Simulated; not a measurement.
Ba2HN

Space group R-3m; not relaxed (largest force 0.3 eV/Å); the calculation finds a residual pressure of about −3 GPa at this fixed cell.

Input

```
crystal:
  lattice:
    - [-2.013, 3.4866182757, 0.0]
    - [-4.026, 0.0, 0.0]
    - [-2.013, 1.1622060919, 6.831]
  atoms:
    - { symbol: Ba, position: [0.75996, 0.75996, 0.72012] }
    - { symbol: Ba, position: [0.24004, 0.24004, 0.27988] }
    - { symbol: H, position: [0.0, 0.0, 0.0] }
    - { symbol: "N", position: [0.5, 0.5, 0.5] }
basis:
  ecutwfc: 420
  fft_grid_basis: typed
kpoints:
  mp_grid: { grid: [9, 9, 8] }
hamiltonian:
  xc: lda
  pseudopotentials: { kind: paw }
scf:
  occupations: { method: gaussian, width: 0.05 }
output:
  forces: true
  stress: true
  eigenvalues: true
  bader: true
  write_density: true
  volumetric_format: npy
  elf: true
```

Command:

```sh
dft run input.yaml --threads 1 --pin off --max-ram 2560MiB --backend cpu --events-out ev --progress --plain --runs-dir out
```

The picture shows the conventional cell (a = 4.03 Å, b = 4.03 Å, c = 20.49 Å, α = 90.00°, β = 90.00°, γ = 120.00°).

All numbers below come from DFT LDA, scalar-relativistic, plane waves, PAW.

Question: How does the converged density differ from a superposition of free atoms?

Answer: Ba–N (2.77 Å): Δρ is +0.03 e/Å³ at the midpoint. Ba–H (3.01 Å): Δρ is +0.009 e/Å³ at the midpoint, so little or no bond charge builds up halfway. Over the whole cell, outside the masked cores, the largest gain lies at the edge of the masked cores of H and N, and the largest loss, 0.04 e/Å³, lies 2.2 Å from a hydrogen nucleus and 2.2 Å from a barium one. In all about 0.27 e an atom is rearranged against the free atoms. Bader charges: Ba +1.22, H −0.72 and N −1.72 e.

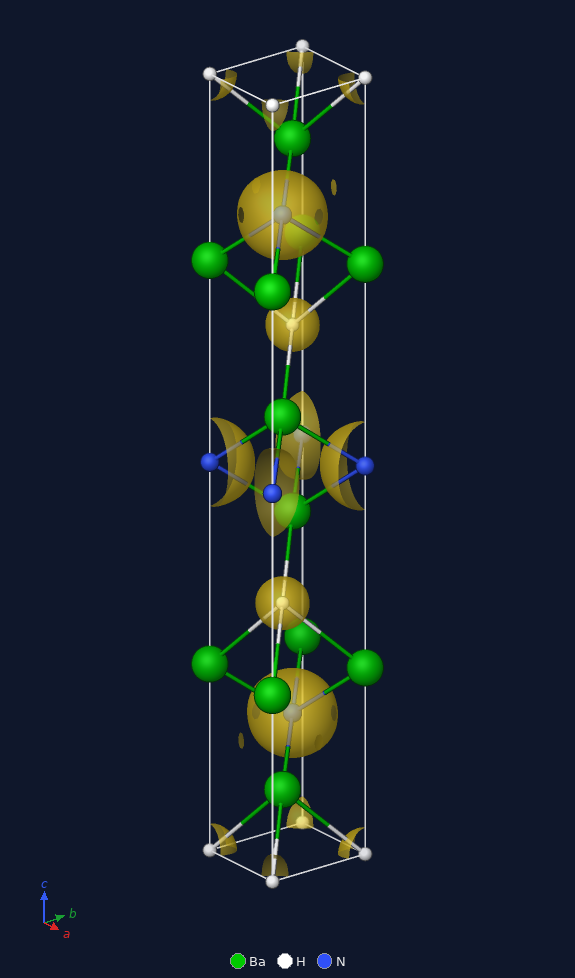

Computed deformation density: yellow surfaces at +0.05, none at −0.05 e/Å³, in the conventional cell seen slightly off an axis (the regions close to the nuclei are left out).

Cores are masked to 1.0 Å (Ba), 0.4 Å (H) and 0.6 Å (N).

In a PAW calculation such maps are meaningful between the atoms, not at the nuclei.

Cost: the run behind this (4 atoms in its input) took 65 s on one thread of Arm Neoverse N1, with a peak memory of 0.49 GiB. The host was shared, and the program was a development build.
